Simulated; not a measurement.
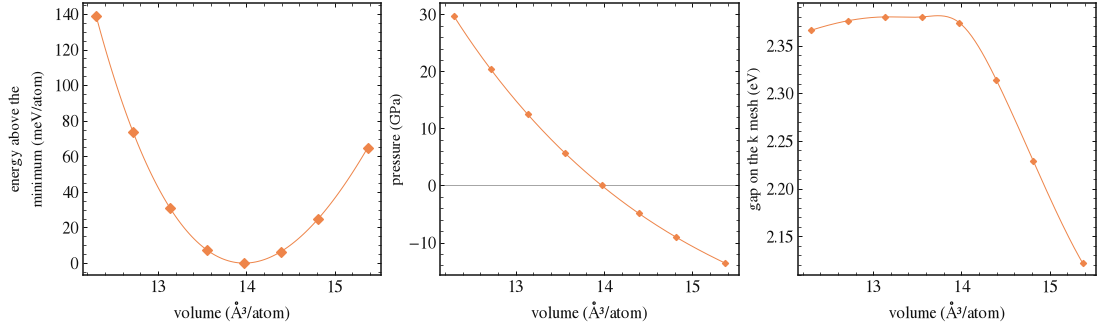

The picture above shows the energy above the minimum, pressure and gap on the k mesh against volume for HfPbO₃, space group Pm-3m (No. 221).

Cell as given: a = 4.119 Å, b = 4.119 Å, c = 4.119 Å, α = 90.00°, β = 90.00°, γ = 90.00°; 5 atoms.

How it was computed, with an electronic-structure code: third-order Birch-Murnaghan fit to density functional energies at scaled volumes of the given relaxed cell, shape and atoms relaxed at each volume (as far as symmetry leaves them free); energies count from the fitted minimum; plane waves with PAW datasets, Γ-centred k mesh. Level: PBEsol, no spin polarisation.

```tsv
setting	value
wave cutoff	420 eV
k mesh	8×8×8
occupations	Gaussian
smearing width	0.02 eV
```

How stiff is the solid, and where is its volume at rest?

A third-order Birch–Murnaghan fit gives V0 = 13.97 Å³/atom, B0 = 176 GPa and B′ = 4.4.

What does the pressure do across the range?

It falls from 29.77 GPa at volume 12.298 Å³/atom to −13.61 GPa at 15.373 Å³/atom, and changes sign near 13.97 Å³/atom.

The computed values:

| volume (Å³/atom) | energy above the minimum (meV/atom) | pressure (GPa) | gap on the k mesh (eV) |
| --- | --- | --- | --- |
| 12.298 | 139.0 | 29.77 | 2.366 |
| 12.717 | 73.6 | 20.41 | 2.376 |
| 13.137 | 30.9 | 12.48 | 2.380 |
| 13.556 | 7.3 | 5.73 | 2.380 |
| 13.975 | 0.0 | 0.00 | 2.374 |
| 14.395 | 6.5 | −4.89 | 2.314 |
| 14.814 | 24.9 | −9.03 | 2.229 |
| 15.373 | 64.7 | −13.61 | 2.122 |

Wall times with 5 atoms in the input, where recorded: PBEsol single point (7 runs), 0.79 to 2.1 s each on 2 threads; PBEsol cell relaxation, 4.9 s on 4 threads. They ran on AMD EPYC 9R45 (Zen 5) or Intel Xeon Platinum 8488C (Sapphire Rapids). Each time covers all that its run computed. The hosts were shared, so the times are rough. The program was a development build.
